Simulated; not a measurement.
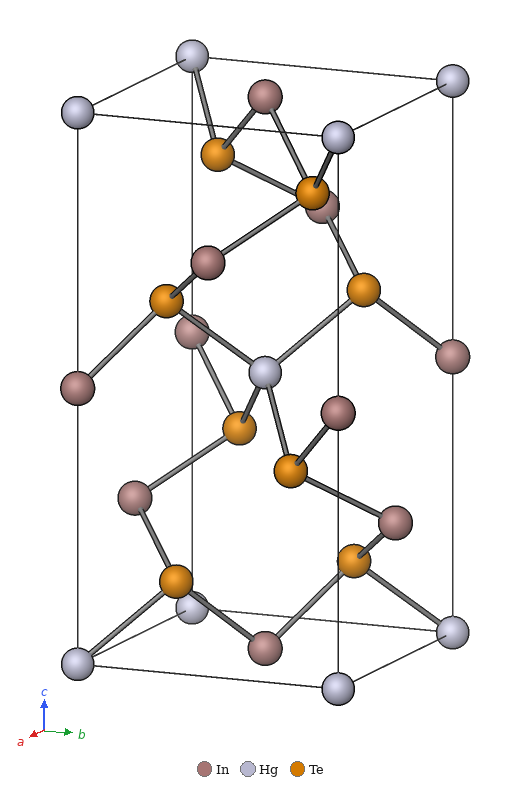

An orthographic ball-and-stick view of the structure, slightly off an axis. The parallelepiped is the conventional unit cell.

Contacts drawn as bonds: Hg–Te up to 3.51 Å, In–Te up to 3.54 Å (cut-off distances).

What is the chemical formula?

In2HgTe4. The cell holds 4 In, 2 Hg, 8 Te, counting shared atoms by their share.

What lies around Hg?

Four Te in a tetrahedral arrangement.

What is the topology of the bonding, in broad terms?

The bonds build a three-dimensional framework.

Origin of the cell: a structure listed in the Materials Project. It is drawn as it came out of a relaxation with DFT, PBEsol, plane waves, PAW.

Run time: the PBEsol relaxation behind this (7 atoms in its input) took 78 s of wall time on 2 threads of AMD EPYC 7R13 (Zen 3), with a peak memory of 0.86 GiB. The host was shared with other jobs. The program was a development build.
